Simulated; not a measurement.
System: MgO, space group P6_3/mmc (No. 194).

The given structure:
```
CELL_PARAMETERS angstrom
3.27865 0.00000 0.00000
-1.63933 2.83939 0.00000
0.00000 0.00000 3.96008
ATOMIC_POSITIONS crystal
Mg 0.66667 0.33333 0.75000
Mg 0.33333 0.66667 0.25000
O 0.66667 0.33333 0.25000
O 0.33333 0.66667 0.75000
```

Method: infrared-active and silent optical phonons at the zone centre of an insulator with atoms at rest in the given cell, intensity summed over the level, zero macroscopic field, imaginary frequencies are negative; PAW. Level: PBEsol, no spin polarisation.

wave cutoff 420 eV; k mesh 12×12×6; occupations fixed; pressure 35 GPa.

Predict the infrared spectrum of the zone-centre phonons.

The strongest infrared line is at 664.2 cm⁻¹, followed by 535.7 (64 % of it).

```json
{"frequency (cm⁻¹)": "307.9", "degeneracy": "2", "infrared ((D/Å)²/amu)": "0"}
{"frequency (cm⁻¹)": "464.6", "degeneracy": "1", "infrared ((D/Å)²/amu)": "0"}
{"frequency (cm⁻¹)": "535.7", "degeneracy": "1", "infrared ((D/Å)²/amu)": "18"}
{"frequency (cm⁻¹)": "664.2", "degeneracy": "2", "infrared ((D/Å)²/amu)": "28.3"}
{"frequency (cm⁻¹)": "686.8", "degeneracy": "2", "infrared ((D/Å)²/amu)": "0"}
{"frequency (cm⁻¹)": "695.1", "degeneracy": "1", "infrared ((D/Å)²/amu)": "0"}
```

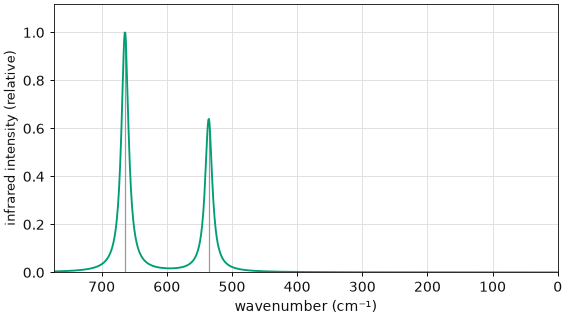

Lines are broadened by Lorentzians of 13 cm⁻¹ full width; the spectrum is scaled to its strongest line. These are zero-field (TO) frequencies; inactive modes don't show.

Timing: the PBEsol phonon run behind this took 3.2 min of wall time on one thread of Arm Neoverse V1, with a peak memory of 1 GiB. Launch command: `dft run input.yaml --threads 1 --pin off --max-ram 3072MiB --backend cpu --events-out ev --progress --plain --runs-dir out`. The host was shared, and the program was a development build.
